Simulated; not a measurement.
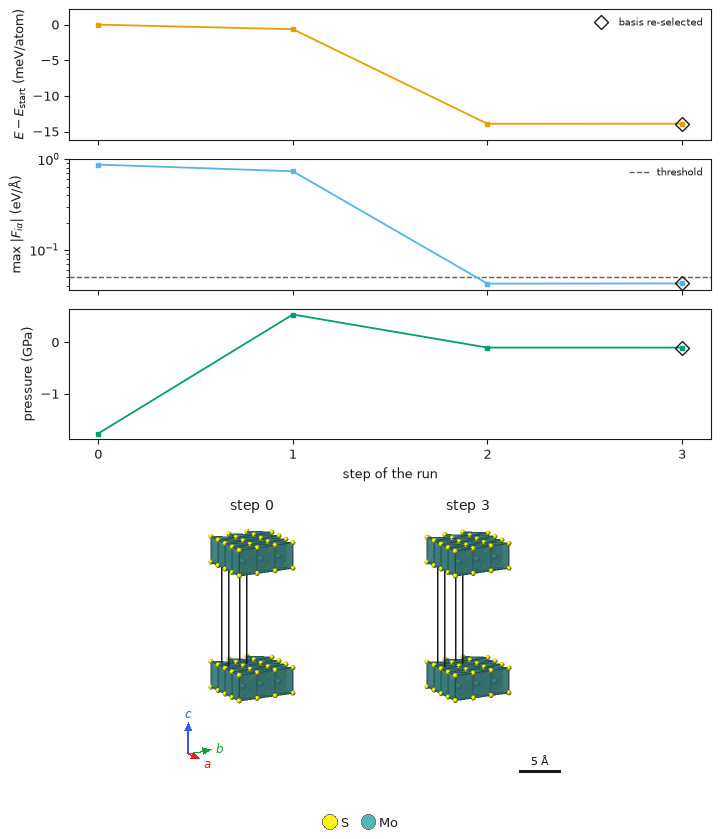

First and last geometry of a relaxation of crystalline MoS2 (a generated structure, set up in P-6m2) (coarse preliminary run), with the history of the run. The picture is a polyhedral view of the cell of the calculation, repeated 3 × 2 × 1 with one cell outlined, seen slightly off an axis.

Case: Te → S on all its sites, cell and atoms relaxed.

Level of theory: DFT r2SCAN, scalar-relativistic, plane waves, PAW.

Input
```yaml
crystal:
  lattice:
    - [3.1837703137, 0.0, 0.0]
    - [-1.5918851568, 2.7572259715, 0.0]
    - [0.0, 0.0, 15.6663132464]
  atoms:
    - { symbol: S, position: [0.3333333333, 0.6666666667, 0.8979077079] }
    - { symbol: S, position: [0.3333333333, 0.6666666667, 0.1020922921] }
    - { symbol: Mo, position: [0.0, 0.0, 0.0] }
basis:
  ecutwfc: 500
kpoints:
  mp_grid: { grid: [6, 6, 2] }
hamiltonian:
  xc: r2scan
scf:
  occupations: { method: gaussian, width: 0.1 }
output:
  forces: true
  stress: true
  eigenvalues: true
relax:
  adjacent_minimum: "off"
  f_tol: 0.05
  max_steps: 60
  cell: { stress_tol: 0.5 }
```

Run as
```bash
dft run input.yaml --threads 1 --pin off --max-ram 2560MiB --backend cpu --events-out ev --progress --plain --runs-dir out
```

Did the run converge, and what did it change?

Answer. It converged. After 2 accepted moves (3 points after the start) the energy has fallen by 13.9 meV per atom. Largest force component: 0.87 eV/Å at the start, 0.043 eV/Å at the end. Pressure: −1.77 GPa at the start and −0.10 GPa at the end. The SCF was repeated once at an unchanged geometry on a basis and grid sized afresh for the cell, which shifted the energy by less than 0.05 meV per atom at most. The largest moves relative to the cell, 0.040 Å, are those of S1 and S2. S1 goes along +c. Mo stays in place. Cell: a = b unchanged at 3.184 Å, c 15.666 → 15.617 Å (−0.3 %). Volume −0.3 %. Some distances before and after: S1–Mo3 2.437 → 2.408 Å. The space group stays P-6m2 (No. 187). The run took 17 s on 1 thread of Intel(R) Xeon(R) 6975P-C (Granite Rapids), on a shared host, peak memory 0.68 GiB.

```tsv
step	E − E(0), meV/atom	largest force component, eV/Å	pressure, GPa	volume, Å³/atom	note
0	0.00	0.8734	-1.77	45.842	
1	-0.64	0.7378	0.54	46.877	
2	-13.91	0.0426	-0.10	45.707	
3	-13.90	0.0428	-0.10	45.707	same geometry, new basis
```

Limits of the set-up: layers or molecules are held without a dispersion correction, so any spacing between them is unreliable.
